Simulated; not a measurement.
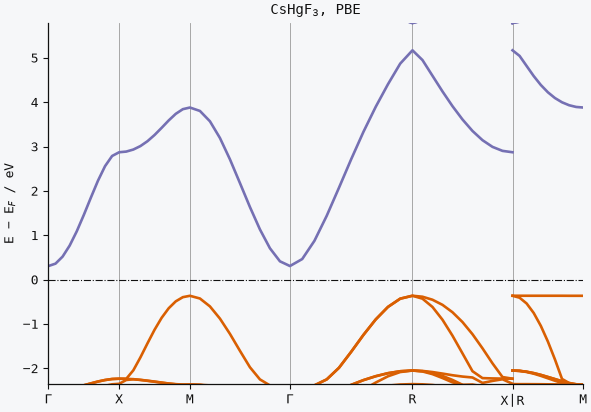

Describe the figure.

Band structure of cubic perovskite-type CsHgF3, space group Pm-3m (No. 221), 5 atoms in the cell, relaxed with r2SCAN (cubic a = 4.585 Å). Computed with an electronic-structure code: PBE, built-in PAW set, no spin polarisation, no spin-orbit coupling, 6×6×6 k mesh, 420 eV cutoff, Fermi-Dirac smearing of 0.02 eV. Energies are counted from the Fermi level.

The material is gapped. The gap along this path is 0.67 eV and indirect, from the valence-band top at R to the conduction-band bottom at Γ; the smallest direct gap is 2.76 eV, at Γ. Two bands meet at the valence-band top at R: it is doubly degenerate (spin aside). The direct gaps are 4.24 eV at M and 5.53 eV at R.

Spin-orbit coupling is left out, which matters for Hg. LDA, GGA and most meta-GGA functionals understate gaps.

Run time: the PBE band structure behind this (5 atoms in its input) took 2.3 s of wall time on 2 threads (processor not recorded). The program was a development build.
